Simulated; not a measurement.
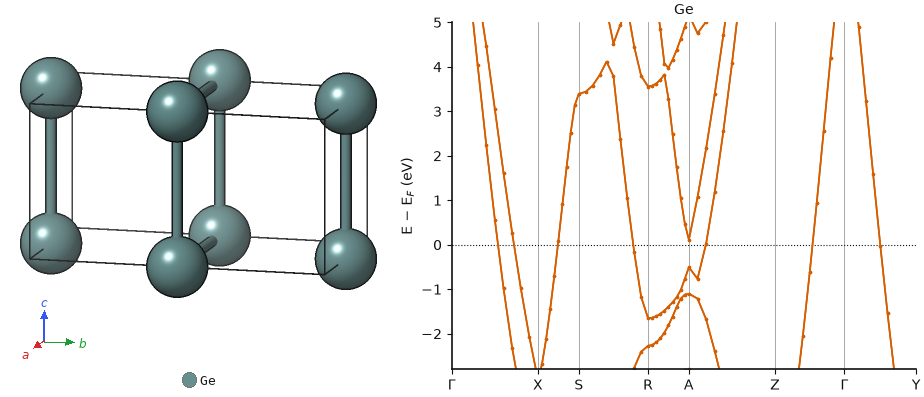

Band structure, beside the structure. Energies are counted from the Fermi level. The path runs straight from each named point to the next.

System: Ge, space group Cmmm, 1 atom in the primitive cell.

```cif
data_structure
_symmetry_space_group_name_H-M 'Cmmm'
_symmetry_Int_Tables_number 65
_cell_length_a 2.7943
_cell_length_b 5.2010
_cell_length_c 2.6982
_cell_angle_alpha 90.000
_cell_angle_beta 90.000
_cell_angle_gamma 90.000
_cell_volume 39.21
loop_
_atom_site_label
_atom_site_type_symbol
_atom_site_symmetry_multiplicity
_atom_site_Wyckoff_symbol
_atom_site_fract_x
_atom_site_fract_y
_atom_site_fract_z
_atom_site_occupancy
Ge1 Ge 2 b 0.50000 0.00000 0.00000 1
```

Level of theory: PBEsol, all-electron LAPW, relativistic spinors, spin-orbit coupling, no magnetisation, 8×8×8 k mesh, Fermi-Dirac smearing of 0.05 eV.

Q: Is there a gap at the Fermi level?

A: A metal: 4 spinor bands cross the Fermi level along this path (the two partners of a degenerate pair count as two).

Q: Which levels at A lie nearest to the Fermi level?

A: At A the nearest levels lie 0.51 eV below and 0.11 eV above the Fermi level.

The k mesh is thin for a metal, so its Fermi level is uncertain. The cell is at −4 GPa in this functional. This isn't the form of Ge at room conditions, which is diamond. Bands are joined in order of energy, so crossings between the computed points show as kinks or gaps. In reduced coordinates of the cell that was run, X is (0.322, 0.322, 0), S is (0, 0.5, 0), R is (0, 0.5, 0.5), A is (0.322, 0.322, 0.5), Z is (0, 0, 0.5) and Y is (−0.5, 0.5, 0).

The PBEsol band structure with spin-orbit coupling behind this took 53 s of wall time on one thread of Arm Neoverse V2, with a peak memory of 0.38 GiB. Launch command: `dft run input.yaml --threads 1 --pin off --max-ram 3072MiB --backend cpu --events-out ev --progress --plain --runs-dir out`. The host was shared, and the program was a development build.
